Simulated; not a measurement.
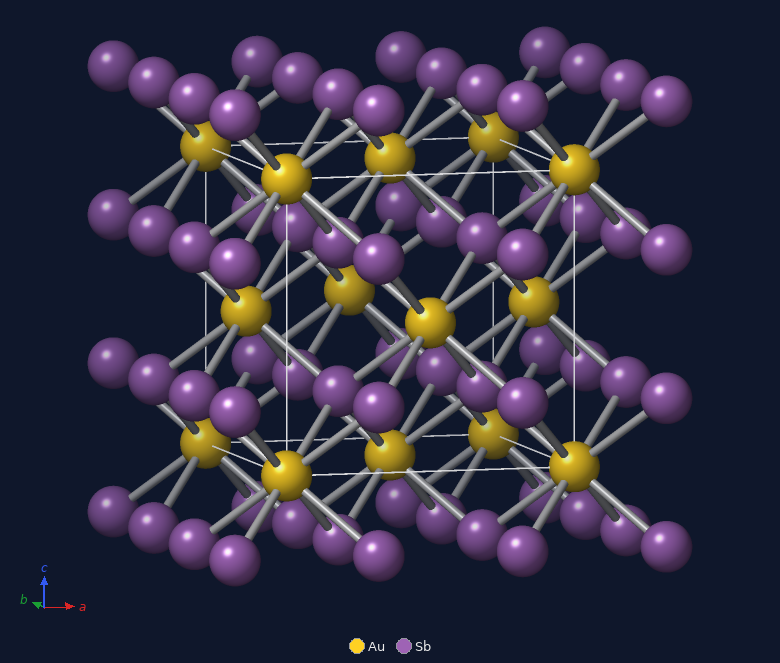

Sb2Au (space group Fm-3m, No. 225). Coordinates: the geometry relaxed (final pressure about 5.1 GPa) with DFT, PAW plane waves, r2scan.

Bonds are taken as Au–Sb below 3.3 Å; no other contact counts. Atoms with one bond or none are removed and atoms with two bonds are replaced by edges, until no such atom is left.

What kind of net remains, and which atoms are its nodes?

Answer. A binodal (4,8)-connected, three-periodic net: Sb is a 4-connected node; Au is an 8-connected node, in the ratio 2:1.

Does the net have a name?

Answer. It is the flu net, known from fluorite.

Is the net interpenetrated?

Answer. It is a single net, without interpenetration.

How many nodes does the smallest cycle have?

Answer. Four.

Timing: the run behind this (3 atoms in its input) needed 18 s of wall time on 2 threads of Arm Neoverse V1. The host was shared, and the program was a development build.
